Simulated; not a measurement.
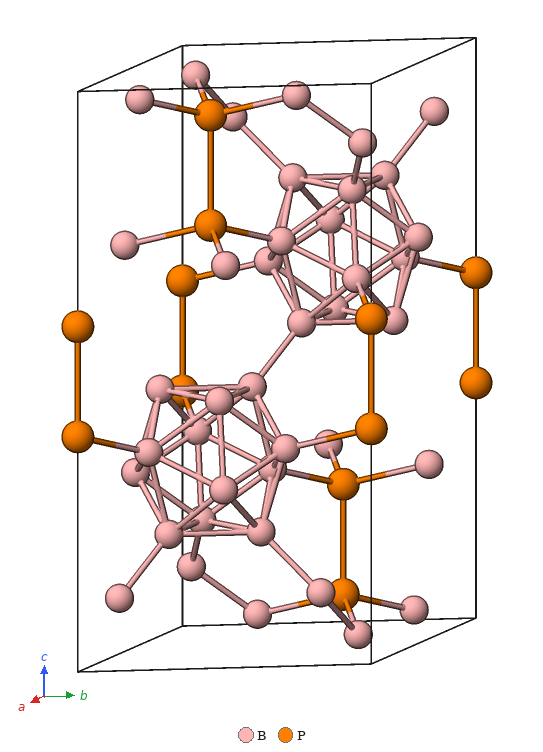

Ball-and-stick drawing of the structure, looking slightly off an axis. The wireframe shows the conventional unit cell.

B6P, space group R-3m (No. 166), a = 5.980 Å, b = 5.980 Å, c = 11.830 Å, α = 90.00°, β = 90.00°, γ = 120.00°. The model was built from a structure listed in the Materials Project. Earlier steps of the study may have refined or changed the cell and positions. It was run through an electronic-structure code as a DFT input.

This one geometry was computed with an electronic-structure code (DFT, plane waves, PAW) at four levels of theory: HSE06, r2SCAN, PBE0 and PBE. It was relaxed beforehand with r2SCAN.

Question: Which level gives the highest pressure at this volume, and what does that say about its equilibrium volume?

Answer: Highest: PBE (1.4 GPa), which points to the largest equilibrium volume. Lowest, with the smallest volume: HSE06 (-1.6 GPa) and PBE0 (-1.7 GPa). Levels within 0.5 GPa of each other can't be told apart.

Question: How does the band gap change with the level of theory?

Answer: PBE: a gap of 2.49 eV, indirect; r2SCAN: a gap of 2.67 eV, indirect; HSE06: a gap of 3.22 eV, indirect; PBE0: a gap of 3.91 eV, indirect.

Question: Collect the results in a table.

Answer:
| level | cutoff (eV) | k-mesh of the run's cell | gap (eV) | pressure (GPa) |
| --- | --- | --- | --- | --- |
| HSE06 | 420 | 4×4×4 | 3.22 | -1.6 |
| r2SCAN | 500 | 6×6×6 | 2.67 | 0.0 |
| PBE0 | 420 | 4×4×4 | 3.91 | -1.7 |
| PBE | 420 | 6×6×6 | 2.49 | 1.4 |

Gaps are taken on the k-mesh, the band path or extra points of each run.

Wall-clock times with 14 atoms in the input: PBE band structure, 19 s; r2SCAN single point, 20 s; PBE0 single point, 44 s; HSE06 single point, 70 s. They ran on one NVIDIA H100 GPU, with 2 threads of AMD EPYC 7R13 (Zen 3). This isn't a like-for-like benchmark. The hosts were shared with other jobs. The program was a development build.
